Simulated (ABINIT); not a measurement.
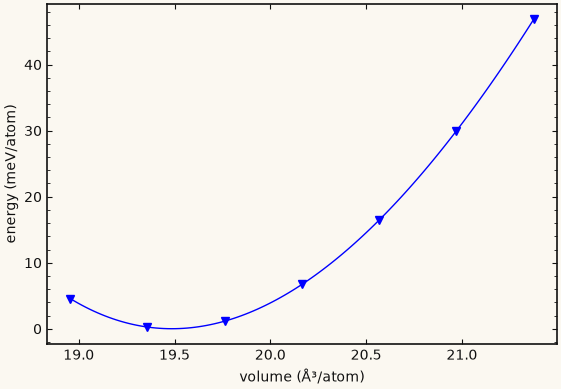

The picture above shows the energy against volume.

Method: plane-wave DFT, no spin polarisation; energies at scaled volumes of the given cell, shape and fractions fixed, counted from the fit's minimum, third-order Birch-Murnaghan fit (ABINIT 10.8.3). Level: LDA.

Q: For which of these solids was it computed?
A. Si, Fd-3m (No. 227)
B. GaAs, F-43m (No. 216)
C. Os, P6_3/mmc (No. 194)

A: A, Si: energy from 0.25 meV/atom to 46.86 meV/atom, V0 19.49 Å³/atom, B0 96.5 GPa. The others give: GaAs, energy from 0.25 meV/atom to 34.38 meV/atom, V0 21.99 Å³/atom, B0 72.4 GPa; Os, energy from 0 meV/atom to 110 meV/atom, V0 13.71 Å³/atom, B0 454 GPa.

For GaAs, limits of the calculation: pressures at fixed basis lie under the slope of the energies; the cutoff is too low for a sound stress, which is left out.

For Os, limits of the calculation: pressures at fixed basis lie under the slope of the energies; the atomic fractions, and in a volume scan the shape, are frozen while scaling, which makes layered, chain and framework solids too stiff.

For Si, limits of the calculation: pressures at fixed basis lie under the slope of the energies.

Run times: 3 timed runs behind this (LDA equation of state; inputs of 2 atoms) took 31 to 70 s of wall time each, on one thread of Arm Neoverse V1 or Arm Neoverse V2. Launch command: `abinit run.abi > log 2>&1`. The hosts were shared, so the times are rough.
